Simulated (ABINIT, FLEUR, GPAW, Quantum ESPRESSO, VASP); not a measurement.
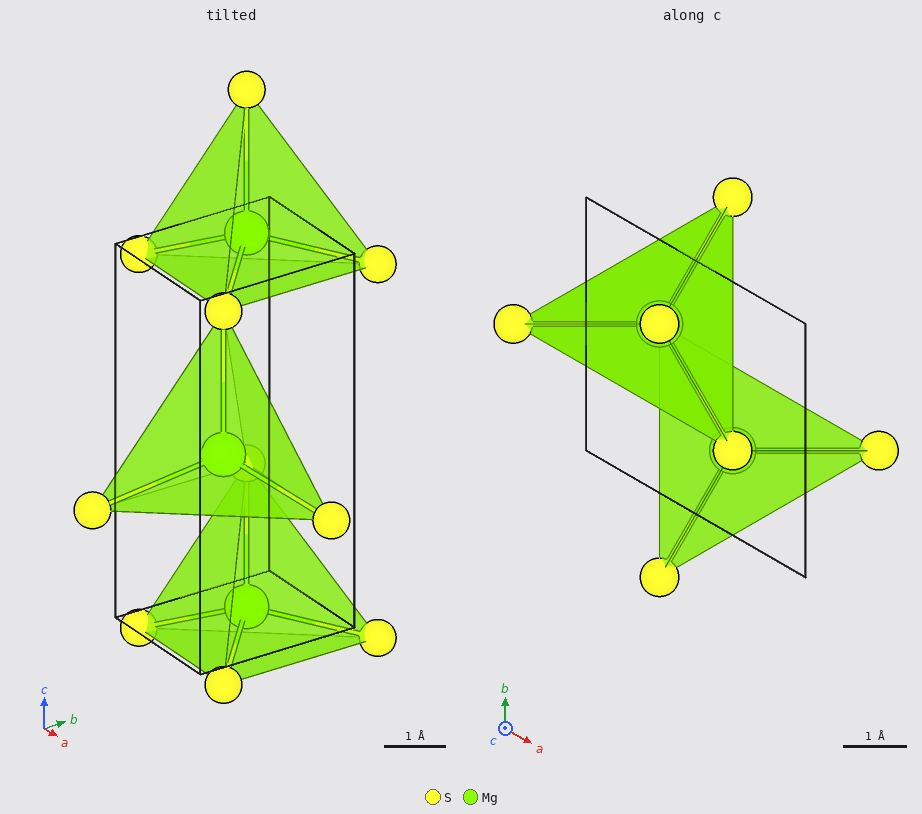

MgS, wurtzite, space group P6₃mc (No. 186), a = 4.035 Å, b = 4.035 Å, c = 6.432 Å, α = 90.00°, β = 90.00°, γ = 120.00°. Shown here is a polyhedral view of the crystal, taken slightly off an axis and along the c axis. The lines enclose the conventional unit cell; boundary atoms appear with their images. Some neighbours outside the box are added. The cell is a structure listed in the Materials Project. It needn't be the stable form of this composition.

One fixed geometry in five programs or potential sets. Alike in all runs: functional PBE; k mesh 8 × 8 × 4 on the run's cell of 4 atoms; occupations fermi-dirac, width 0.05 eV; no spin polarisation; no spin-orbit coupling. A dash marks a pressure that wasn't computed or isn't reliable.

| program | gap (eV) | pressure (GPa) |
| --- | --- | --- |
| FLEUR (all-electron) | 3.44 | - |
| VASP (PBE potentials, release 64 S, Mg) | 3.43 | 0.9 |
| ABINIT (JTH PAW PBE v2.0) | ? | ? |
| GPAW (PAW data 1.2.1) | 3.44 | 1.0 |
| Quantum ESPRESSO (SSSP 1.3 efficiency) | 3.44 | 0.9 |

Question: Estimate the row of ABINIT (JTH PAW PBE v2.0).

Answer: A gap of 3.43 eV and a pressure of 0.9 GPa. The other rows span 3.43 to 3.44 eV and 0.9 to 1.0 GPa.

Question: Is this cell larger or smaller than the equilibrium cell of this functional?

Answer: Smaller: all pressures given are positive (0.9 to 1.0 GPa), so its volume would grow, if only a little in a stiff crystal.

Gaps are the least found among the computed k-points, which can miss the band edges. Plane-wave pressures hold the error of each finite cutoff.

Wall times with 4 atoms in the input: PBE single point in Quantum ESPRESSO, 34 s on one thread. The hosts were shared, so the times are rough. Quantum ESPRESSO was version 7.5.
